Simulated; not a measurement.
Cs2NaInF6, space group Fm-3m (No. 225), a = 8.889 Å, b = 8.889 Å, c = 8.889 Å, α = 90.00°, β = 90.00°, γ = 90.00°

```json
{"site": "Cs", "Wyckoff": "8c", "x": "0.2500", "y": "0.7500", "z": "0.7500"}
{"site": "In", "Wyckoff": "4a", "x": "0.0000", "y": "0.0000", "z": "0.0000"}
{"site": "Na", "Wyckoff": "4b", "x": "0.5000", "y": "0.0000", "z": "0.0000"}
{"site": "F", "Wyckoff": "24e", "x": "0.2354", "y": "0.0000", "z": "0.0000"}
```

Origin: coordinates from a relaxation with DFT, PAW plane waves, r2scan.

Describe the coordination of Na.

Answer. NaF6: an essentially ideal octahedron (coordination number 6, S = 0.00; next best trigonal prism, S = 16.7). Bonds: 6 × Na–F 2.35 Å. The next neighbour, not counted, lies at 3.85 Å.

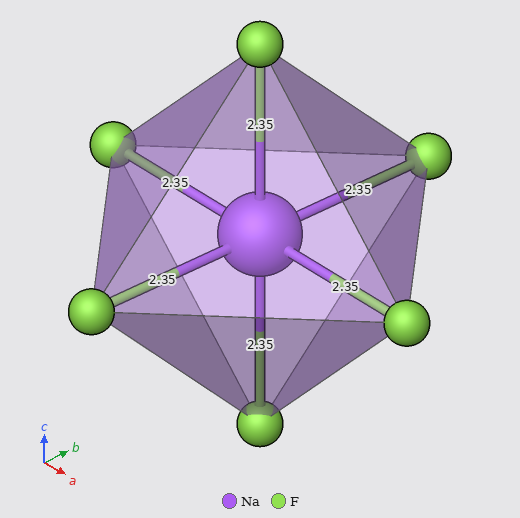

The polyhedron about Na. Shape measures S are computed against regular polyhedra or, for capped shapes, the nearer of the equal-edge and equal-bond forms.

Timing: the run behind this (10 atoms in its input) took 57 s of wall time on 2 threads of Arm Neoverse V2. Command: `dft run input.yaml --threads 2 --pin off --max-ram 3584MiB --backend cpu --events-out ev --progress --plain --runs-dir out`. The host was shared with other jobs. The program was a development build.
